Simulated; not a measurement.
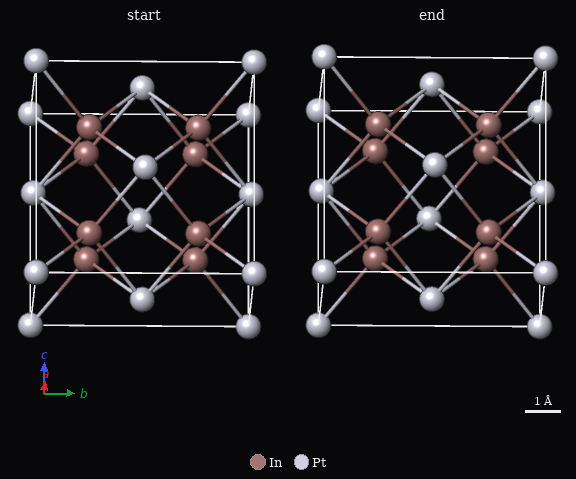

The structure of solid In₂Pt (a generated structure, set up in Fm-3m) before (left) and after (right) a relaxation, at one scale.

The picture is a ball-and-stick view of the conventional cell (4 times the calculation's cell), seen from a free direction. Lengths and directions refer to the drawn axes.

Case: Al → In on all its sites, cell and atoms relaxed.

All numbers below come from an electronic-structure code, DFT PBE, scalar-relativistic, plane waves, PAW.

The input:
```yaml
crystal:
  lattice:
    - [0.0, 3.1917606775, 3.1917606775]
    - [3.1917606775, 0.0, 3.1917606775]
    - [3.1917606775, 3.1917606775, 0.0]
  atoms:
    - { symbol: In, position: [0.25, 0.25, 0.25] }
    - { symbol: In, position: [0.75, 0.75, 0.75] }
    - { symbol: Pt, position: [0.0, 0.0, 0.0] }
basis:
  ecutwfc: 420
kpoints:
  mp_grid: { grid: [12, 12, 12] }
hamiltonian:
  xc: pbe
scf:
  occupations: { method: gaussian, width: 0.1 }
output:
  forces: true
  stress: true
  eigenvalues: true
relax:
  adjacent_minimum: "off"
  f_tol: 0.01
  max_steps: 60
  cell: { stress_tol: 0.1 }
```

> What changed between the two?

The atoms keep their places relative to the cell (all moves are under 0.005 Å). Cell: a = b = c 6.384 → 6.478 Å (+1.5 %). Volume +4.5 %. Among the contacts that change: In1–Pt3 2.764 → 2.805 Å. The space group stays Fm-3m (No. 225). Over 2 accepted moves (4 points after the start) the energy falls by 38.2 meV per cell of the calculation. All forces vanish by symmetry, so only the cell relaxes. The pressure goes from 4.45 to −0.07 GPa. The line search rejected the trial step at point 1 of the run. At 1 point the geometry stayed and the basis and grid were re-selected for the new cell (energy shift of 1.2 meV per cell of the calculation at most each time).

The PBE cell relaxation behind this (3 atoms in its input) needed 66 s on one thread (processor not recorded). The program was a development build.
